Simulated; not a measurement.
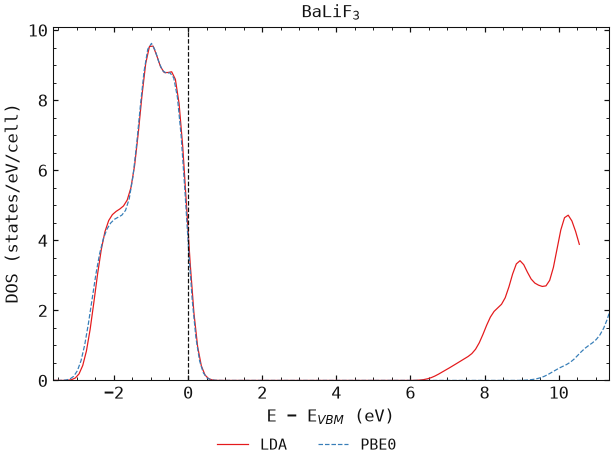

Total densities of states of cubic perovskite-type BaLiF₃, space group Pm-3m (No. 221), 5 atoms in the cell (cubic a = 3.989 Å), by two methods on the same cell. The DOS curves are built from the levels of the k mesh with Gaussians 0.55 eV wide, which also blur the band edges; ripples of that width can come from the mesh. Each is counted from its own valence-band top.

What changes from one method to the other?

LDA gives a gap of 6.57 eV and PBE0 gives a gap of 9.51 eV.

Settings. LDA: built-in PAW, no spin polarisation, no spin-orbit coupling, 7×7×7 k mesh, 420 eV cutoff, Fermi-Dirac smearing of 0.05 eV. PBE0: built-in PAW, no spin polarisation, no spin-orbit coupling, 6×6×6 k mesh, 420 eV cutoff, Fermi-Dirac smearing of 0.05 eV.

Gaps are the smallest over all k points computed. The cell is at −6 GPa in LDA and 0 GPa in PBE0. The PAW data sets were made with another functional. The cell comes from a database of computed structures, and whether it is the stable form of this composition wasn't checked. LDA, GGA and most meta-GGA functionals understate gaps.

Wall-clock times with 5 atoms in the input: LDA band structure, 11 s on 2 threads of Intel Xeon at 2.5 GHz (Skylake/Cascade Lake); PBE0 band structure, 79 s on one NVIDIA H100 GPU, with 2 threads of AMD EPYC 7R13 (Zen 3). The times give a sense of scale, and aren't a controlled comparison. The hosts were shared with other jobs. The program was a development build.
